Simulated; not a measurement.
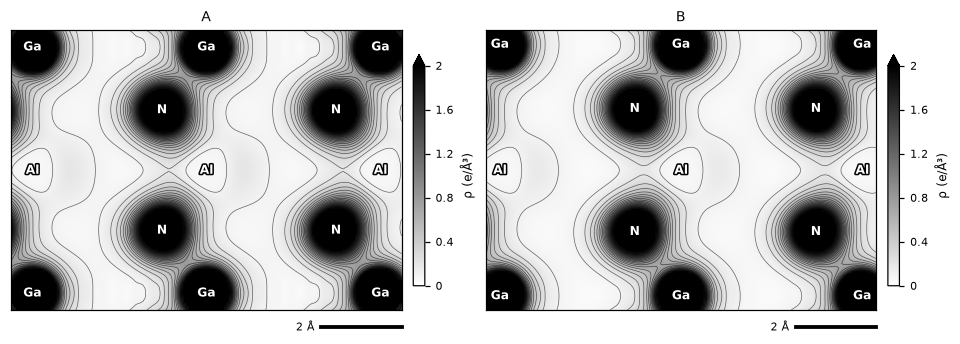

Al$_{3}$GaN$_{4}$. The valence charge density (pseudo) of two cells that differ in size and shape, on the (101) plane of each (indices in the axes of the calculation cell), at one length scale and on one colour scale; one has 10.1 and the other 11.3 Å³ an atom.

Theory: DFT PBEsol, scalar-relativistic, plane waves, PAW.

Core electrons are frozen (PAW), and the valence fields are smoothed inside the atomic spheres.

The larger cell:

```xyz
8
Lattice="4.4953 0.0809 0.0809 0.0809 4.4953 0.0809 0.0809 0.0809 4.4953" Properties=species:S:1:pos:R:3 pbc="T T T"
Al    2.2881    2.2881    0.0809
Al    2.2881    0.0809    2.2881
Al    0.0809    2.2881    2.2881
Ga    0.0000    0.0000    0.0000
N     3.4285    3.4285    1.2680
N     3.4285    1.2680    3.4285
N     1.2680    3.4285    3.4285
N     1.1889    1.1889    1.1889
```

The smaller cell: a = 4.319 Å, b = 4.319 Å, c = 4.319 Å, α = 90.00°, β = 90.00°, γ = 90.00°.

Question: Which panel shows the smaller cell, and what does the compression change?

Answer: Panel A is the smaller cell, by 11 % in volume. From the larger cell to the smaller, the shortest Ga–N contact goes from 1.96 to 1.91 Å, and the density at its midpoint from 0.72 to 0.79 e/Å³; Al–N goes from 1.91 to 1.86 Å, and the density at its midpoint from 0.67 to 0.72 e/Å³; the pressure goes from −10 to 14 GPa; the Kohn–Sham gap goes from 2.8 eV to 3.4 eV.

Timing: of two timed runs behind this (PBEsol single point; inputs of 8 atoms), the shorter took 8 s of wall time and the longer 14 s, on 2 threads of Arm Neoverse N1. Launch command: `dft run input.yaml --threads 2 --pin off --max-ram 4096MiB --backend cpu --events-out ev --progress --plain --runs-dir out`. The hosts were shared, and the program was a development build.
